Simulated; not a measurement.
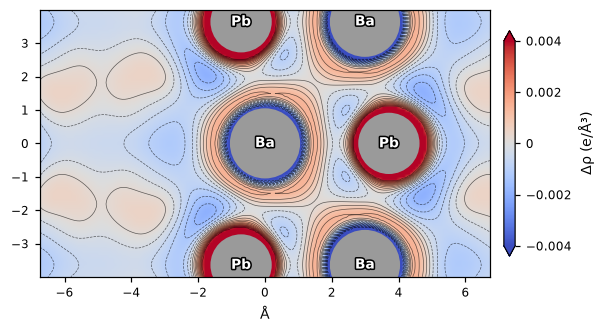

BaPb: difference of two self-consistent densities at the same geometry, ρ(LDA) − ρ(PBE), on the (101) plane of the conventional cell. Grey discs cover the cores, where the PAW densities can't be compared. Cores are masked to 1.0 Å (Ba) and 0.9 Å (Pb).

Space group Cmcm. Spin-orbit coupling, left out here, splits and shifts the levels of such heavy elements, by tenths of an eV up to several eV. The cell comes from a database of computed structures, not from a measurement.

Both runs: unnamed code, scalar-relativistic, plane waves and PAW, same cutoff, k-points and PAW files (made with PBE).

> What differs between the two levels of theory?

Against PBE, and outside the masked cores, the largest gain lies at the edge of the masked core of Pb, and the largest loss lies at the edge of the masked core of Ba. Bader charges are Ba +1.09 and Pb −1.09 e with PBE and Ba +1.05 and Pb −1.05 e with LDA. Among metals such charges hang on how the charge between the atoms is shared out. At this volume the pressure is 0 GPa with PBE and −2 GPa with LDA.

Of two timed runs behind this (inputs of 4 atoms), the shorter needed 92 s of wall time and the longer 1.8 min, on one thread of Arm Neoverse N1. Launch command: `dft run input.yaml --threads 1 --pin off --max-ram 2560MiB --backend cpu --events-out ev --progress --plain --runs-dir out`. The hosts were shared with other jobs. The program was a development build.
